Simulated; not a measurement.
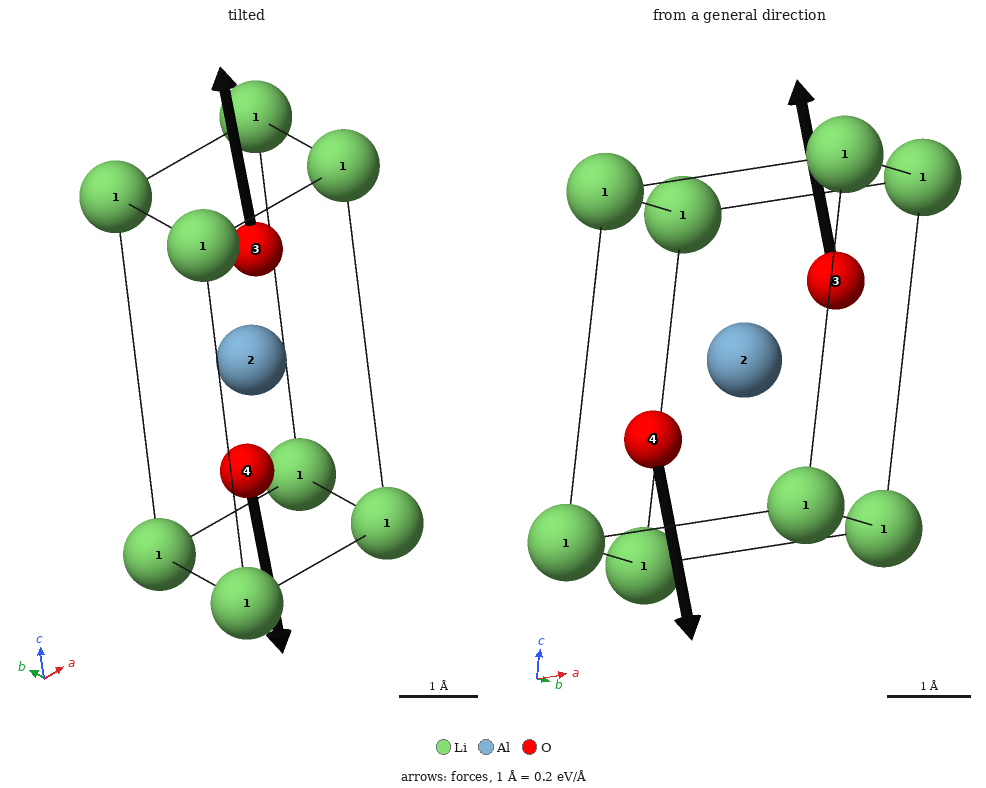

An orthographic spheres-only view of the structure, slightly off an axis and from a general direction. The edges of the cell (the run's own, in a reduced setting) are marked. The arrows are the computed forces on the atoms.

System: LiAlO$_{2}$. The calculation used DFT PBE, scalar-relativistic, plane waves, PAW, with a cutoff energy of 420 eV, k-points about 0.27 Å⁻¹ apart, Gaussian smearing of 0.05 eV, no spin polarisation.

Would an optimiser stop at this geometry?

No. The atoms still feel forces of up to about 0.44 eV/Å, far above a usual threshold of 0.01 to 0.03 eV/Å.

Where does the largest force act?

O3 and O4, about 0.44 eV/Å.

The initial geometry was a structure listed in the Materials Project. The cell was then strained or its atoms displaced on purpose. A calculation with the program used it as input.

The PBE single point behind this (4 atoms in its input) took 3 s of wall time on one thread (processor not recorded). Launch command: `dft run input.yaml --threads 1 --pin off --max-ram 1228MiB --backend cpu --events-out ev --progress --plain --runs-dir out`. The program was a development build.
